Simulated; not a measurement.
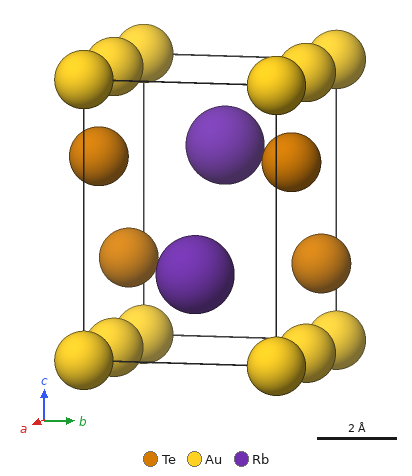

This spheres-only model is shown slightly off an axis. The box is the simulation cell; atoms on or close to its faces, edges and corners are drawn wherever they repeat.

```xyz
6
Lattice="5.9462 0.0000 0.0000 0.0000 5.0867 0.0000 0.0000 0.0000 7.2173" Properties=species:S:1:pos:R:3 pbc="T T T"
Te    1.4865    0.0000    2.1399
Te    4.4596    0.0000    5.0774
Au    0.0000    0.0000    0.0000
Au    2.9731    0.0000    0.0000
Rb    1.4865    2.5433    5.1048
Rb    4.4596    2.5433    2.1125
```

All computed values are from DFT, PAW plane waves, PBEsol. Settings: cutoff 420 eV, 5×5×4 k-points, Methfessel-Paxton smearing of 0.027 eV, no spin polarisation.

How charged are the atoms, by the Bader scheme?

Answer. Rb +0.78 e; Te -0.40 e; Au -0.38 e.

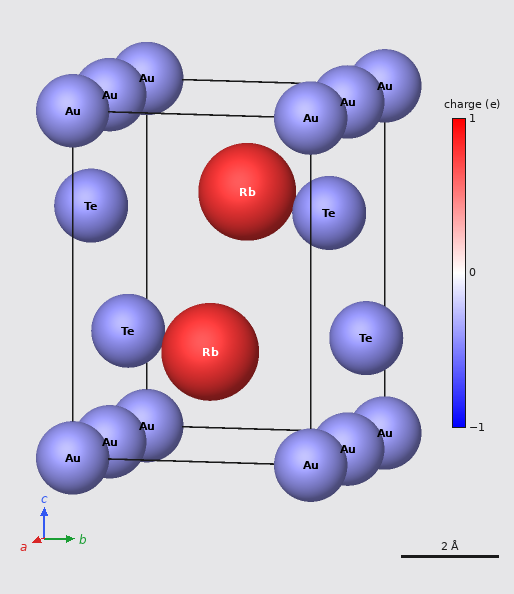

The atoms coloured by those charges.

This is a structure as deposited in the Crystallography Open Database, scaled to 100.5 % of the listed volume, not relaxed. It was the input of a calculation with the program.

Timing: the run behind this (6 atoms in its input) took 74 s (wall time) on one thread (processor not recorded). The program was a development build.
